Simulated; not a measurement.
Take the following structure.

```cif
data_structure
_symmetry_space_group_name_H-M 'R 3 m :H'
_symmetry_Int_Tables_number 160
_cell_length_a 5.5721
_cell_length_b 5.5721
_cell_length_c 6.8319
_cell_angle_alpha 90.000
_cell_angle_beta 90.000
_cell_angle_gamma 120.000
_cell_volume 183.70
loop_
_atom_site_label
_atom_site_type_symbol
_atom_site_symmetry_multiplicity
_atom_site_Wyckoff_symbol
_atom_site_fract_x
_atom_site_fract_y
_atom_site_fract_z
_atom_site_occupancy
Ba1 Ba 3 a 0.33333 0.66667 0.66545 1
Ti1 Ti 3 a 0.33333 0.66667 0.17285 1
O1 O 9 b 0.16776 0.33552 0.32458 1
```

### Before looking at a picture, describe the arrangement of atoms.

The material is BaTiO$_{3}$. Its lattice is rhombohedral (trigonal R), its space group R3m (No. 160). In the cell are 3 Ba, 3 Ti, 9 O, which makes 3 formula units. The polyhedra are TiO6 octahedra; they share corners. Around each Ba lie twelve O in a cuboctahedral arrangement at 2.75 to 2.82 Å. About every Ti there are six O in a distorted octahedral arrangement at 1.90 to 2.04 Å. The coordination shell of O holds four Ba and two Ti in a distorted octahedral arrangement (2.75 to 2.82 Å to Ba, 1.90 to 2.04 Å to Ti). The bonds build a three-dimensional framework.

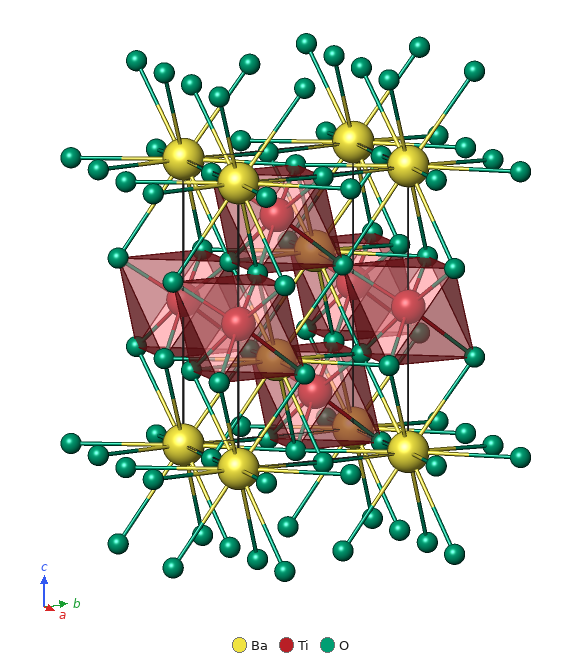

We look at a polyhedral model of the crystal slightly off an axis. Atoms at the boundary of the conventional unit cell (the box) are drawn once for each face, edge or corner they touch. Some atoms of the next cells are drawn as well.

The model was built from a structure as deposited in the Crystallography Open Database. It was relaxed at fixed volume with DFT r2SCAN, scalar-relativistic, plane waves, PAW.

At this level of theory the cell isn't at rest (compressed, at 9 GPa), so its distances can differ from those at equilibrium, the more so the softer the solid.

Run time: a run of the r2SCAN fixed-volume relaxation behind this (5 atoms in its input) took 2 min of wall time on one thread of AMD EPYC 7R43 (Zen 3), with a peak memory of 0.54 GiB. The command was `dft run input.yaml --threads 1 --pin off --max-ram 2560MiB --backend cpu --events-out ev --progress --plain --runs-dir out`. The host was shared, so the time is rough. The program was a development build.
